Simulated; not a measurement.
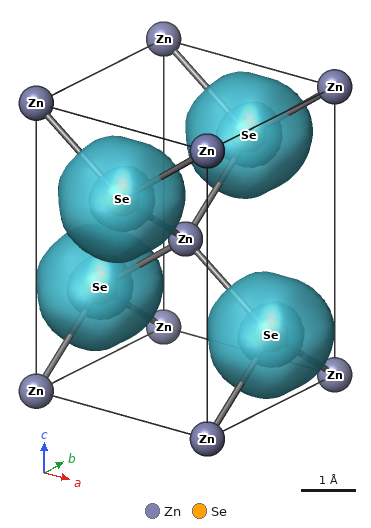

*ZnSe. Isosurface of the electron localisation function at 0.7 (cyan), seen at an oblique angle. Only the valence region is drawn (cores and ρ < 0.01 e/Å³ removed). Sticks mark near contacts.*

Space group I-4m2; changed on purpose from its base cell (zz strain of +3 %, PAW files); computed pressure about −5 GPa in this cell.

All numbers below come from DFT, LDA, PAW with the program's default frozen-core files, scalar-relativistic.

In a PAW calculation such maps are meaningful between the atoms, not at the nuclei.

> Identify the bonds, lone pairs and shells in this picture.

The ELF exceeds this value in two regions wrapped around Se (the valence shell of each), counted in one cell of 4 atoms. Regions shared between cells count once. Profiles from the grid: Zn–Se (2.48 Å): the ELF is about 0.60 at the midpoint.

Run time: the run behind this (2 atoms in its input) took 4.1 s on one thread of Intel Xeon 6975P-C (Granite Rapids), with a peak memory of 0.46 GiB. The host was shared with other jobs. The program was a development build.
